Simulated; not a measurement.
# Geometry relaxation, with input and output: C$_{9}$H (part 3 of 3)

Continued. System: C$_{9}$H (slab, 10 atoms in the cell). Method: DFT PBE+D3(BJ), scalar-relativistic, plane waves, PAW, no spin polarisation; cutoff 420 eV, 12×12×1 k-mesh, Gaussian smearing of 0.1 eV. The structure derives from a Materials Project entry. The input holds or restrains some coordinates. It belongs to a series of runs on one base structure; here: CH put at a hollow C-C site.

Geometry of the input (Å; fractional positions):
```
2.4655  0.0000  0.0000
-1.2328  2.1341  0.0000
0.0000  0.0000  30.2985
C  0.0833  0.1666  0.2805
C  0.4167  0.8334  0.2805
C  0.5833  0.1666  0.3927
C  0.9167  0.8334  0.3927
C  0.0833  0.1666  0.5049
C  0.4167  0.8334  0.5049
C  0.5833  0.1666  0.6171
C  0.9167  0.8334  0.6171
C  0.2500  0.5000  0.6350
H  0.2500  0.5000  0.6713
```

### Trajectory as extended XYZ (Å, eV, eV/Å), 10 of the 20 frames kept, from step=1 to step=20
```
10
Lattice="2.4655 0.0000 0.0000 -1.2328 2.1341 0.0000 0.0000 0.0000 30.2985" Properties=species:S:1:pos:R:3:forces:R:3 step=1 energy=-2261.21431
C     0.0000    0.3556    8.5000    0.0000  -0.0103   0.0014
C     0.0000    1.7786    8.5000    0.0000   0.0103   0.0014
C     1.2328    0.3556   11.8995    0.0000   0.0054   0.0025
C     1.2328    1.7786   11.8995    0.0000  -0.0054   0.0025
C     0.0000    0.3556   15.2990    0.0000   0.0425   0.0121
C     0.0000    1.7786   15.2990    0.0000  -0.0425   0.0121
C     1.2328    0.3556   18.6985    0.0000  -0.0217  -5.8961
C     1.2328    1.7786   18.6985    0.0000   0.0217  -5.8961
C     0.0000    1.0671   19.2385    0.0000   0.0000  11.0408
H     0.0000    1.0671   20.3385    0.0000   0.0000   0.7205
10
Lattice="2.4655 0.0000 0.0000 -1.2328 2.1341 0.0000 0.0000 0.0000 30.2985" Properties=species:S:1:pos:R:3:forces:R:3 step=3 energy=-2264.39554
C     0.0000    0.3556    8.5000    0.0000  -0.0143  -0.0006
C     0.0000    1.7786    8.5000    0.0000   0.0143  -0.0006
C     1.2328    0.3556   11.8995    0.0000   0.0220   0.0229
C     1.2328    1.7786   11.8995    0.0000  -0.0220   0.0229
C     0.0000    0.3567   15.4892    0.0000  -0.0879  -0.2053
C     0.0000    1.7774   15.4892    0.0000   0.0879  -0.2053
C     1.2328    0.3555   18.3725    0.0000  -0.0379  -2.8289
C     1.2328    1.7787   18.3725    0.0000   0.0379  -2.8289
C     0.0000    1.0671   19.3139    0.0000   0.0000   5.9967
H     0.0000    1.0671   20.4121    0.0000   0.0000   0.0270
10
Lattice="2.4655 0.0000 0.0000 -1.2328 2.1341 0.0000 0.0000 0.0000 30.2985" Properties=species:S:1:pos:R:3:forces:R:3 step=5 energy=-2267.72665
C     0.0000    0.3556    8.5000    0.0000  -0.0100   0.0020
C     0.0000    1.7786    8.5000    0.0000   0.0100   0.0020
C     1.2328    0.3556   11.8995    0.0000   0.0291   0.0027
C     1.2328    1.7786   11.8995    0.0000  -0.0291   0.0027
C     0.0000    0.3563   15.3232    0.0000  -0.1191  -0.1924
C     0.0000    1.7779   15.3232    0.0000   0.1191  -0.1924
C     1.2328    0.3555   18.1419    0.0000   0.0876  -2.2465
C     1.2328    1.7786   18.1419    0.0000  -0.0876  -2.2465
C     0.0000    1.0671   19.7028    0.0000   0.0000   2.7727
H     0.0000    1.0671   20.7817    0.0000   0.0000   2.0925
10
Lattice="2.4655 0.0000 0.0000 -1.2328 2.1341 0.0000 0.0000 0.0000 30.2985" Properties=species:S:1:pos:R:3:forces:R:3 step=7 energy=-2270.40123
C     0.0000    0.3556    8.5000    0.0000  -0.0426   0.0002
C     0.0000    1.7786    8.5000    0.0000   0.0426   0.0002
C     1.2328    0.3556   11.8995    0.0000  -0.0042  -0.0104
C     1.2328    1.7786   11.8995    0.0000   0.0042  -0.0104
C     0.0000    0.3533   15.2384    0.0000   0.2280  -0.6021
C     0.0000    1.7808   15.2384    0.0000  -0.2280  -0.6021
C     1.2328    0.3596   17.8336    0.0000  -0.2502  -0.3316
C     1.2328    1.7746   17.8336    0.0000   0.2502  -0.3316
C     0.0000    1.0671   20.0952    0.0000   0.0000   0.5435
H     0.0000    1.0671   21.1747    0.0000   0.0000   1.3410
10
Lattice="2.4655 0.0000 0.0000 -1.2328 2.1341 0.0000 0.0000 0.0000 30.2985" Properties=species:S:1:pos:R:3:forces:R:3 step=9 energy=-2271.02199
C     0.0000    0.3556    8.5000    0.0000  -0.0213  -0.0001
C     0.0000    1.7786    8.5000    0.0000   0.0213  -0.0001
C     1.2328    0.3556   11.8995    0.0000   0.0204  -0.1342
C     1.2328    1.7786   11.8995    0.0000  -0.0204  -0.1342
C     0.0000    0.3537   14.9071    0.0000   0.2079  -0.0599
C     0.0000    1.7804   14.9071    0.0000  -0.2079  -0.0599
C     1.2328    0.3596   17.8182    0.0000  -0.2935  -0.0349
C     1.2328    1.7745   17.8182    0.0000   0.2935  -0.0349
C     0.0000    1.0671   20.4775    0.0000   0.0000  -0.7581
H     0.0000    1.0671   21.5599    0.0000   0.0000   1.2218
10
Lattice="2.4655 0.0000 0.0000 -1.2328 2.1341 0.0000 0.0000 0.0000 30.2985" Properties=species:S:1:pos:R:3:forces:R:3 step=12 energy=-2271.18624
C     0.0000    0.3556    8.5000    0.0000  -0.0041  -0.0006
C     0.0000    1.7786    8.5000    0.0000   0.0041  -0.0006
C     1.2328    0.3556   11.8995    0.0000   0.0114  -0.0771
C     1.2328    1.7786   11.8995    0.0000  -0.0114  -0.0771
C     0.0000    0.3561   15.0138    0.0000  -0.0565  -0.0059
C     0.0000    1.7781   15.0138    0.0000   0.0565  -0.0059
C     1.2328    0.3560   18.1102    0.0000   0.0732   0.0314
C     1.2328    1.7781   18.1102    0.0000  -0.0732   0.0314
C     0.0000    1.0671   21.0355    0.0000   0.0000   0.0098
H     0.0000    1.0671   22.1541    0.0000   0.0000   0.0947
10
Lattice="2.4655 0.0000 0.0000 -1.2328 2.1341 0.0000 0.0000 0.0000 30.2985" Properties=species:S:1:pos:R:3:forces:R:3 step=14 energy=-2271.22213
C     0.0000    0.3556    8.5000    0.0000   0.0104  -0.0001
C     0.0000    1.7786    8.5000    0.0000  -0.0104  -0.0001
C     1.2328    0.3556   11.8995    0.0000  -0.0006  -0.0368
C     1.2328    1.7786   11.8995    0.0000   0.0006  -0.0368
C     0.0000    0.3550   15.1281    0.0000   0.0420  -0.0038
C     0.0000    1.7792   15.1281    0.0000  -0.0420  -0.0038
C     1.2328    0.3577   18.3468    0.0000  -0.1567   0.0327
C     1.2328    1.7765   18.3468    0.0000   0.1567   0.0327
C     0.0000    1.0671   21.4170    0.0000   0.0000  -0.0154
H     0.0000    1.0671   22.5382    0.0000   0.0000   0.0314
10
Lattice="2.4655 0.0000 0.0000 -1.2328 2.1341 0.0000 0.0000 0.0000 30.2985" Properties=species:S:1:pos:R:3:forces:R:3 step=16 energy=-2271.23327
C     0.0000    0.3556    8.5000    0.0000   0.0159  -0.0018
C     0.0000    1.7786    8.5000    0.0000  -0.0159  -0.0018
C     1.2328    0.3556   11.8995    0.0000  -0.0058   0.0072
C     1.2328    1.7786   11.8995    0.0000   0.0058   0.0072
C     0.0000    0.3556   15.3376    0.0000  -0.0220  -0.0160
C     0.0000    1.7786   15.3376    0.0000   0.0220  -0.0160
C     1.2328    0.3564   18.6757    0.0000  -0.0352   0.0046
C     1.2328    1.7778   18.6757    0.0000   0.0352   0.0046
C     0.0000    1.0671   21.7664    0.0000   0.0000   0.1871
H     0.0000    1.0671   22.8954    0.0000   0.0000  -0.1755
10
Lattice="2.4655 0.0000 0.0000 -1.2328 2.1341 0.0000 0.0000 0.0000 30.2985" Properties=species:S:1:pos:R:3:forces:R:3 step=18 energy=-2271.23492
C     0.0000    0.3556    8.5000    0.0000   0.0183   0.0007
C     0.0000    1.7786    8.5000    0.0000  -0.0183   0.0007
C     1.2328    0.3556   11.8995    0.0000  -0.0050   0.0010
C     1.2328    1.7786   11.8995    0.0000   0.0050   0.0010
C     0.0000    0.3554   15.3060    0.0000  -0.0036  -0.0011
C     0.0000    1.7787   15.3060    0.0000   0.0036  -0.0011
C     1.2328    0.3562   18.7099    0.0000  -0.0217   0.0010
C     1.2328    1.7780   18.7099    0.0000   0.0217   0.0010
C     0.0000    1.0671   21.8359    0.0000   0.0000  -0.0106
H     0.0000    1.0671   22.9582    0.0000   0.0000   0.0074
10
Lattice="2.4655 0.0000 0.0000 -1.2328 2.1341 0.0000 0.0000 0.0000 30.2985" Properties=species:S:1:pos:R:3:forces:R:3 step=20 energy=-2271.23494
C     0.0000    0.3556    8.5000    0.0000   0.0185   0.0006
C     0.0000    1.7786    8.5000    0.0000  -0.0185   0.0006
C     1.2328    0.3556   11.8995    0.0000  -0.0051  -0.0008
C     1.2328    1.7786   11.8995    0.0000   0.0051  -0.0008
C     0.0000    0.3554   15.2943    0.0000  -0.0007  -0.0001
C     0.0000    1.7788   15.2943    0.0000   0.0007  -0.0001
C     1.2328    0.3561   18.6921    0.0000  -0.0145  -0.0010
C     1.2328    1.7780   18.6921    0.0000   0.0145  -0.0010
C     0.0000    1.0671   21.8030    0.0000   0.0000   0.0163
H     0.0000    1.0671   22.9260    0.0000   0.0000  -0.0137
```

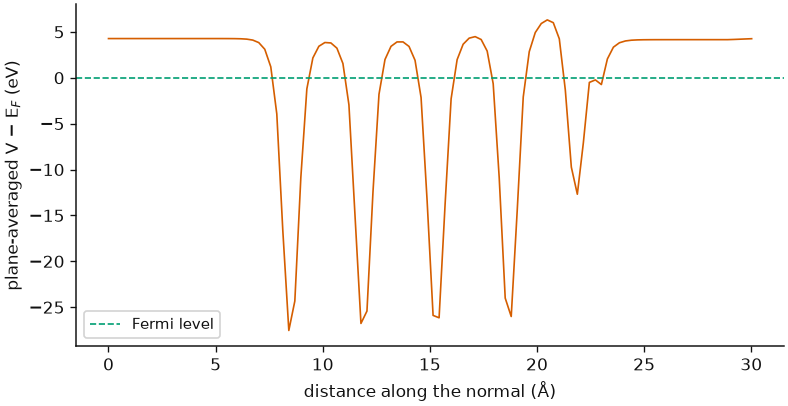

Fig. 1: Plane average of the electrostatic potential energy of an electron across the cell, from the Fermi level. The vacuum level lies 4.15 eV above the Fermi level on the upper side and 4.27 eV on the lower.

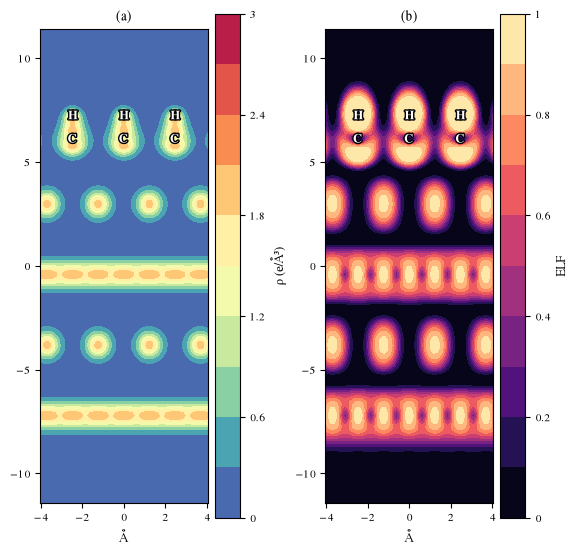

Fig. 2: (a) valence charge density (pseudo); (b) ELF on the (11̄0) plane of the calculation cell, a cut from vacuum to vacuum. The section cuts through C and H sites. C–H (1.12 Å): ρ at the midpoint is about 2 e/Å³; the ELF is about 1 at the midpoint (a covalent bond by its length). The density dies away to nearly zero in the vacuum. The fields are those of the smooth PAW valence density.

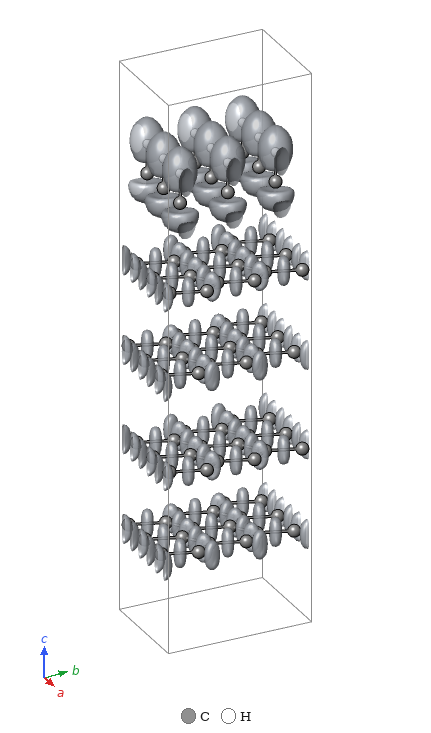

Fig. 3: Isosurface of the electron localisation function at 0.85 (grey), seen slightly off an axis. Only the valence region is drawn (cores and ρ < 0.01 e/Å³ removed). Sticks mark near contacts. Values along some short contacts: C–H (1.12 Å): the ELF is about 1 at the midpoint; a covalent bond by its length. C–C (1.42 Å): the ELF peaks at about 0.95 between the atoms (a shared electron pair).

### Summary

- outcome: converged under the restraints of the input
- electrons treated: 37
- free energy: −2271.2349 eV
- work function, top face: 4.15 eV
- work function, bottom face: 4.27 eV
- Fermi energy: 1.227 eV
- gap on the k-point mesh: none (metallic)
- final volume: 159.43 Å³
- work function (upper face): 4.15 eV
- largest force (length of the vector) at the end, held atoms and coordinates included: 0.018 eV/Å
- hardware: 2 threads of Intel Xeon @ 2.50GHz (Skylake/Cascade Lake), 32 GiB of memory available, shared host
- wall time: 3.7 min (CPU time 7.3 min)
- peak memory: 0.62 GiB

Notes on the run: the exchange-correlation potential is rough where the density is thin.
